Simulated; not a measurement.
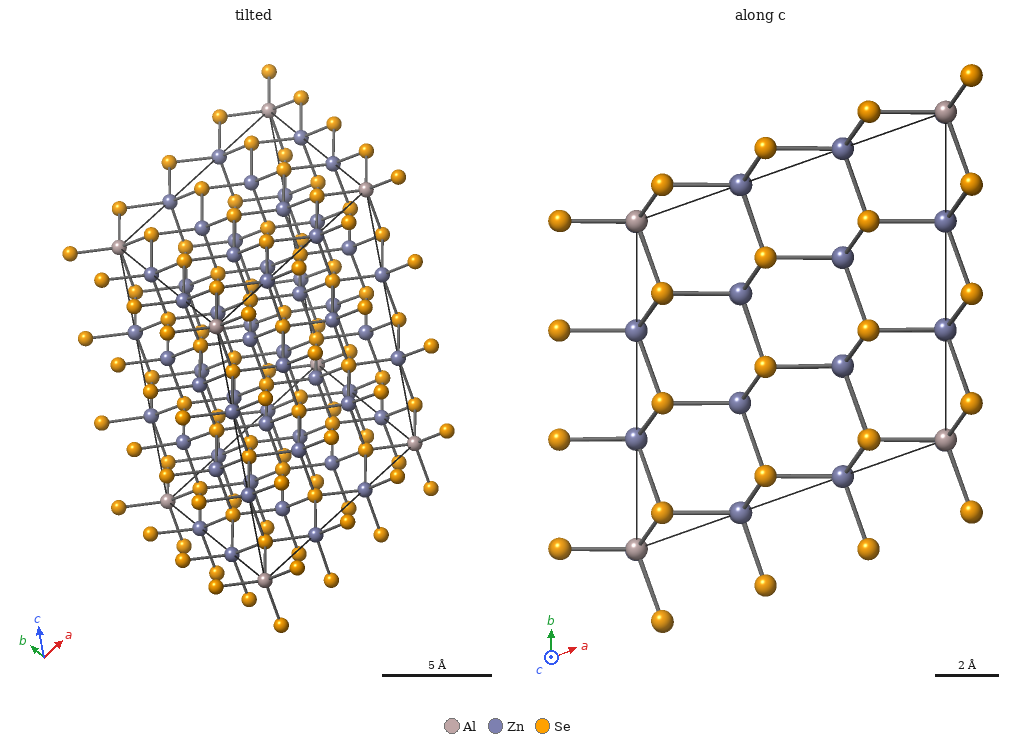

View slightly off an axis and along the c axis, drawn as a ball-and-stick model. Lines trace the edges of the simulation cell. A few atoms beyond the faces are included.

The lattice constants are a = 12.023 Å, b = 12.023 Å, c = 12.023 Å, α = 60.00°, β = 60.00°, γ = 60.00°.

The composition is AlZn26Se27.

**State the lattice type.**

Face-centred cubic.

**Which atoms are bonded to Al?**

Four Se in a tetrahedral arrangement at about 2.4 Å.

**Which atoms are bonded to Zn?**

Each Zn has four Se in a tetrahedral arrangement at about 2.4 to 2.5 Å.

**Does the bonding give isolated units, chains, sheets or a framework?**

The bonds build a three-dimensional framework.

Source of the structure: a structure as deposited in the Crystallography Open Database, repeated into a supercell with a point defect put in. The atoms were relaxed in a fixed cell with DFT, PBE, plane-wave PAW, scalar-relativistic, frozen cores.

Timing: the run behind this (54 atoms in its input) took 4.1 min of wall time on 4 threads of Intel Xeon Platinum 8259CL (Skylake/Cascade Lake), with a peak memory of 5.5 GiB. The host was shared with other jobs. The program was a development build.
